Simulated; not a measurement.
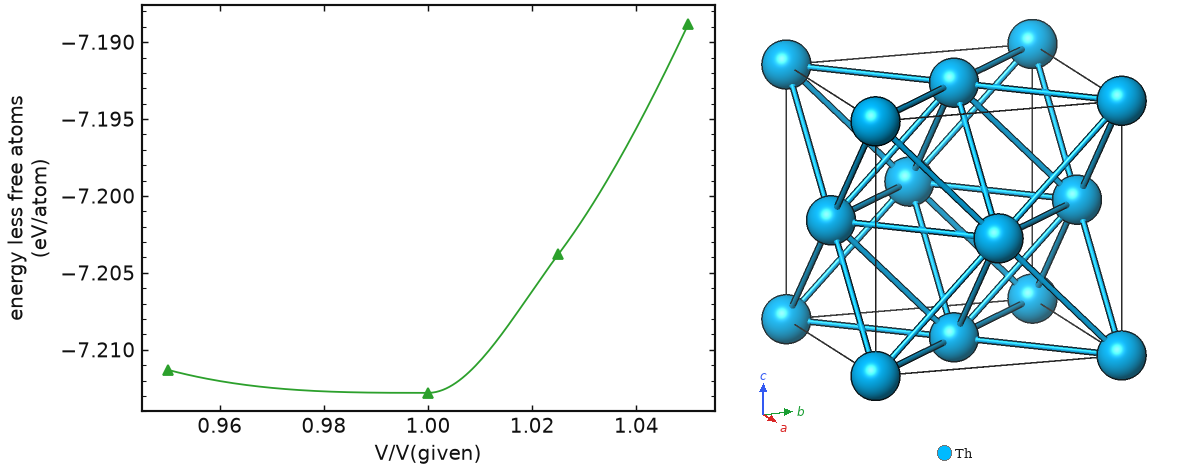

The plot gives the computed energy less free atoms against V/V(given) for Th, space group Fm-3m (No. 225). The conventional cell is drawn beside the plot.

Starting cell:
```cif
data_structure
_symmetry_space_group_name_H-M 'P 1'
_symmetry_Int_Tables_number 1
_cell_length_a 3.5951
_cell_length_b 3.5951
_cell_length_c 3.5951
_cell_angle_alpha 60.000
_cell_angle_beta 60.000
_cell_angle_gamma 60.000
_cell_volume 32.86
loop_
_atom_site_label
_atom_site_type_symbol
_atom_site_fract_x
_atom_site_fract_y
_atom_site_fract_z
_atom_site_occupancy
Th1 Th 0.00000 0.00000 0.00000 1
```

Computed with an electronic-structure code: periodic Kohn-Sham DFT of a crystal at fixed atoms, scaled to the stated factor times the given cell; pressure positive in compression, energy less spherical unpolarised free atoms. Level: PBE, no spin-orbit coupling.

method all-electron LAPW; relativity scalar; k mesh 11×11×11; occupations Fermi–Dirac; smearing width 0.05 eV; basis error target 1 (meV/atom); nucleus Gaussian.

V(given) is 32.86 Å³/atom.

From this curve and the settings, what does the calculation give for the pressure at the same points?

The pressure falls from 1.463 GPa at V/V(given) 0.950 to −3.488 GPa at 1.050, and changes sign near 0.978.

```json
{"V/V(given)": "0.950", "pressure (GPa)": "1.463"}
{"V/V(given)": "1.000", "pressure (GPa)": "-1.135"}
{"V/V(given)": "1.025", "pressure (GPa)": "-2.361"}
{"V/V(given)": "1.050", "pressure (GPa)": "-3.488"}
```

Note: no spin-orbit coupling on heavy atoms.

Run times: 4 timed runs behind this took 4.6 to 6.1 s of wall time each, on one thread (processor not recorded). The program was a development build.
